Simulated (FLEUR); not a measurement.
# TiSe2: 5 runs along one coordinate

System: TiSe2 (P-3m1, 3 atoms in the cell).
Method: Kohn-Sham DFT of a periodic cell, RPBE, all-electron, no spin polarisation (FLEUR MaX-R8.1 (later development tree)).

The 5 runs differ only in the geometry, by an even scaling of the cell at fixed fractional positions. The structure derives from an entry of the Crystallography Open Database.

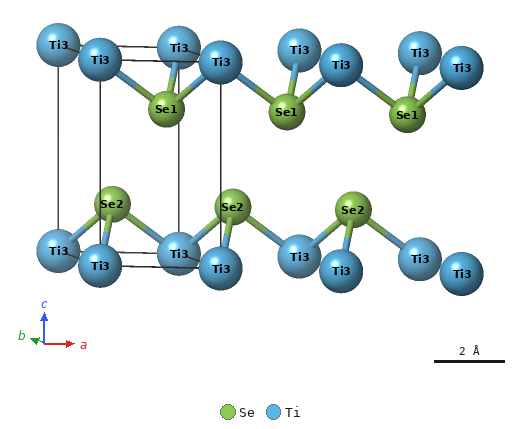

Figure 1. The structure of run 3 (ball-and-stick view of the cell of the calculation, repeated 3 × 1 × 1, seen slightly off an axis; atoms are numbered from 1 in the order of the input).

## Input of run 3
```
<?xml version="1.0" encoding="UTF-8" standalone="no"?>
<fleurInput fleurInputVersion="0.39">
   <comment>
      TiSe2                                                                                               
   </comment>
   <calculationSetup>
      <cutoffs Kmax="4.52" Gmax="14.0" GmaxXC="14.0" numbands="0"/>
      <scfLoop itmax="60" minDistance="0.00001" maxIterBroyd="15" imix="Anderson" alpha="0.05" precondParam="0.0" spinf="2.0" sdNocoIR="T"/>
      <coreElectrons ctail="T" frcor="F" kcrel="0" coretail_lmax="0"/>
      <xcFunctional name="Rpbe" relativisticCorrections="F"/>
      <magnetism jspins="1"/>
      <soc l_soc="F" theta="0.0" phi="0.0" spav="F"/>
      <expertModes spex="0" secvar="F"/>
      <geometryOptimization l_f="F" forcealpha="1.0" forcemix="BFGS" epsdisp="0.00001" epsforce="0.00001"/>
      <ldaU l_linMix="F" mixParam="0.05" spinf="1.0"/>
   </calculationSetup>
   <cell>
      <bzIntegration valenceElectrons="44.0" mode="hist" fermiSmearingEnergy="0.00183747">
         <kPointListSelection listName="default-1"/>
         <!-- k-points included here -->
         <xi:include xmlns:xi="http://www.w3.org/2001/XInclude" href="kpts.xml"> </xi:include>
      </bzIntegration>
      <!-- symmetry operations included here -->
      <xi:include xmlns:xi="http://www.w3.org/2001/XInclude" href="sym.xml"> </xi:include>
      <bulkLattice scale="1.0000000000">
         <bravaisMatrix>
            <row-1>    6.6820715765855994     0.0000000000000000     0.0000000000000000</row-1>
            <row-2>   -3.3410357882927997     5.7868437352635045     0.0000000000000000</row-2>
            <row-3>    0.0000000000000000     0.0000000000000000    11.3459156520983981</row-3>
         </bravaisMatrix>
      </bulkLattice>
   </cell>
   <atomSpecies>
      <species name="Selenium (Se)" element="Se" atomicNumber="34">
         <mtSphere radius="2.17" gridPoints="737" logIncrement="0.017"/>
         <atomicCutoffs lmax="9" lnonsphr="7"/>
         <electronConfig flipSpins="F">
            <coreConfig>(1s1/2) (2s1/2) (2p1/2) (2p3/2) (3s1/2) (3p1/2) (3p3/2)</coreConfig>
            <valenceConfig>(3d3/2) (3d5/2) (4s1/2) (4p1/2) (4p3/2)</valenceConfig>
            <stateOccupation state="(4p1/2)" spinUp="0.666667" spinDown="0.666667"/>
            <stateOccupation state="(4p3/2)" spinUp="1.333333" spinDown="1.333333"/>
         </electronConfig>
         <energyParameters s="4" p="4" d="4" f="4"/>
         <lo type="SCLO" l="2" n="3" eDeriv="0"/>
         <lo type="SCLO" l="0" n="4" eDeriv="2"/>
         <lo type="SCLO" l="1" n="4" eDeriv="2"/>
         <lo type="SCLO" l="3" n="4" eDeriv="2"/>
      </species>
      <species name="Titanium (Ti)" element="Ti" atomicNumber="22">
         <mtSphere radius="2.17" gridPoints="737" logIncrement="0.016"/>
         <atomicCutoffs lmax="9" lnonsphr="7"/>
         <electronConfig flipSpins="F">
            <coreConfig>(1s1/2) (2s1/2) (2p1/2) (2p3/2)</coreConfig>
            <valenceConfig>(3s1/2) (3p1/2) (3p3/2) (4s1/2) (3d3/2) (3d5/2)</valenceConfig>
            <stateOccupation state="(3d3/2)" spinUp="0.400000" spinDown="0.400000"/>
            <stateOccupation state="(3d5/2)" spinUp="0.600000" spinDown="0.600000"/>
         </electronConfig>
         <energyParameters s="4" p="4" d="3" f="4"/>
         <lo type="SCLO" l="0" n="3" eDeriv="0"/>
         <lo type="SCLO" l="1" n="3" eDeriv="0"/>
         <lo type="SCLO" l="1" n="3" eDeriv="1"/>
         <lo type="SCLO" l="2" n="3" eDeriv="2"/>
         <lo type="SCLO" l="3" n="4" eDeriv="2"/>
      </species>
   </atomSpecies>
   <atomGroups>
      <atomGroup species="Selenium (Se)">
         <relPos label="                   1">-1.000/3.000 1.000/3.000 -.2552000000</relPos>
         <relPos label="                   2">1.000/3.000 -1.000/3.000 .2552000000</relPos>
         <force calculate="T" relaxXYZ="TTT"/>
      </atomGroup>
      <atomGroup species="Titanium (Ti)">
         <relPos label="                   3">.0000000000 .0000000000 .0000000000</relPos>
         <force calculate="T" relaxXYZ="TTT"/>
      </atomGroup>
   </atomGroups>
   <output dos="F" band="F" slice="F">
      <checks vchk="F" cdinf="F"/>
      <bandDOS minEnergy="-.5*Htr" maxEnergy="0.5*Htr" sigma="0.015" storeEVData="T"/>
      <vacuumDOS vacdos="F" integ="F" star="F" nstars="0" locx1="0.0" locy1="0.0" locx2="0.0" locy2="0.0" nstm="0" tworkf="0.0"/>
      <unfoldingBand unfoldBand="F" supercellX="1" supercellY="1" supercellZ="1"/>
      <plotting iplot="0" polar="F">
         <plot TwoD="T" vec1="  1.0  0.0  0.0" vec2="  0.0  1.0  0.0" vec3="  0.0  0.0  1.0" zero="  0.0  0.0  0.0" file="plot"/>
      </plotting>
      <chargeDensitySlicing numkpt="0" minEigenval="0.0" maxEigenval="0.0" nnne="0" pallst="F"/>
      <specialOutput eonly="F"/>
      <moessbauerParams electricFieldGradient="T" isomerShift="T" coreHyperfine="T" valenceHyperfine="T"/>
      <magneticCircularDichroism mcd="F" energyLo="-10.0" energyUp="0.0"/>
   </output>
  <!-- We include the file relax.xml here to enable relaxations (see documentation) -->
  <xi:include xmlns:xi="http://www.w3.org/2001/XInclude" href="relax.xml"> <xi:fallback/> </xi:include>
</fleurInput>
```

Command:
```bash
inpgen -f crystal.txt -profile fastHighL; fleur_MPI
```

Run 4 has the same physical settings and fractional positions; its lattice vectors (Å) are:
```
   3.582532    0.000000    0.000000
  -1.791266    3.102563    0.000000
   0.000000    0.000000    6.083009
```

## Results, with one run withheld

| run | volume per atom (Å³) | free energy per atom, from the lowest run given (meV) |
| --- | --- | --- |
| 1 | 20.371 | 66.69 |
| 2 | 20.804 | 42.71 |
| 3 | 21.671 | 11.72 |
| 4 | 22.538 | ? |
| 5 | 22.971 | 0.00 |

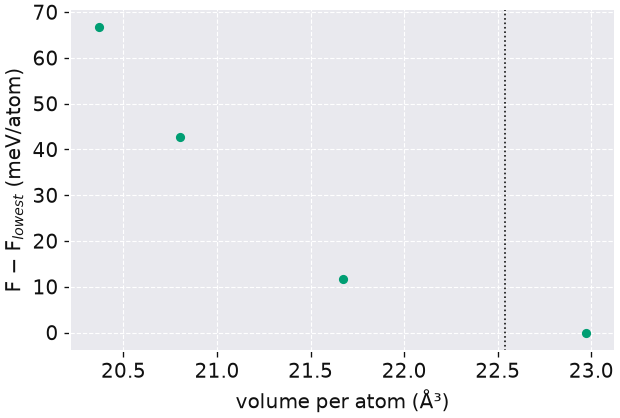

Figure 2. Free energy per atom of the runs given; the dotted line marks run 4.

Fit the runs given and predict run 4.

A quadratic polynomial in V^(−2/3) (the Birch–Murnaghan form), fitted to the 4 runs given, misses them by at most 0.03 meV per atom. With x = V^(−2/3) − 0.12967 Å⁻², it reads F = 18.669 + 7606.3 x + 7.523e+05 x² (meV per atom). At run 4 it gives −0.17 meV per atom, and the run itself gives −0.13. The fit has its minimum at 22.732 Å³ per atom, where V d²F/dV² gives 73.2 GPa. Cell shape and fractional positions are held, so this is the stiffness under even scaling; the relaxed bulk modulus wasn't computed and can be far lower in a crystal of layers, chains or molecules like this one.

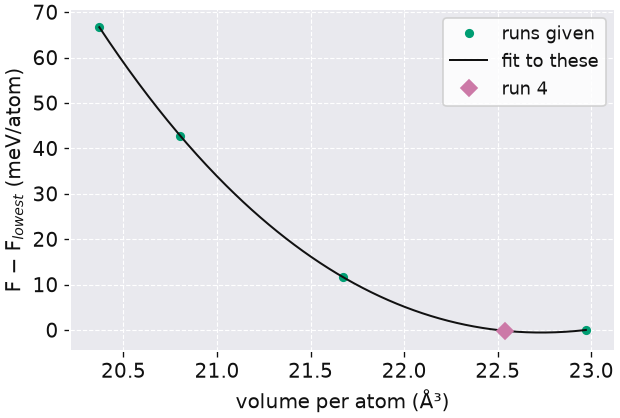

Figure 3. The fit and the withheld run.

## Output (run 4)
```
Welcome to FLEUR        (www.flapw.de)
      MaX-Release 8.1          (www.max-centre.eu)

 ========== k-point set info ==========
 Selected k-point list: default-1
 k-point list type: mesh
 9 x 9 x 5
 Number of k points: 50

 ------------Calculation Setup---------------------------
 Number of MPI-tasks      :            1
 Number of PE/node        :            1
 Number of OMP-threads    :            1
 Most efficient MPI parallelization for:
           1           2           5          10          25          50
 Additional eigenvalue parallelization possible
 Number of basis functions:          828
 Approximate size of matrices (H+S) per k-point:         0.010 GB
 --------------------------------------------------------

 Iteration:     1   Distance:       8.68205933 me/bohr^3

 Iteration:     2   Distance:       7.48876227 me/bohr^3

 Iteration:     3   Distance:       4.50791642 me/bohr^3

 Iteration:     4   Distance:       8.13899026 me/bohr^3

 Iteration:     5   Distance:       5.04347140 me/bohr^3

 Iteration:     6   Distance:       1.09087434 me/bohr^3

 Iteration:     7   Distance:       0.55489203 me/bohr^3

 Iteration:     8   Distance:       0.59892385 me/bohr^3

 Iteration:     9   Distance:       0.13337693 me/bohr^3

 Iteration:    10   Distance:       0.20393437 me/bohr^3

 Iteration:    11   Distance:       0.05746676 me/bohr^3

 Iteration:    12   Distance:       0.03017761 me/bohr^3

 Iteration:    13   Distance:       0.00519900 me/bohr^3

 Iteration:    14   Distance:       0.00287325 me/bohr^3

 Iteration:    15   Distance:       0.00114663 me/bohr^3

 Iteration:    16   Distance:       0.00072047 me/bohr^3

 Iteration:    17   Distance:       0.00034612 me/bohr^3

 Iteration:    18   Distance:       0.00015357 me/bohr^3

 Iteration:    19   Distance:       0.00006328 me/bohr^3

 Iteration:    20   Distance:       0.00004058 me/bohr^3

 Iteration:    21   Distance:       0.00001199 me/bohr^3

 Iteration:    22   Distance:       0.00000612 me/bohr^3

 ********************************************************************
 Run finished successfully
 Stop message:
   all done
 ********************************************************************
```

Cost: 5 timed runs behind this (RPBE equation of state; inputs of 3 atoms) took 2.4 to 3.4 min of wall time each (median 2.6 min), on one thread of Intel Xeon Platinum 8488C (Sapphire Rapids). The hosts were shared with other jobs.
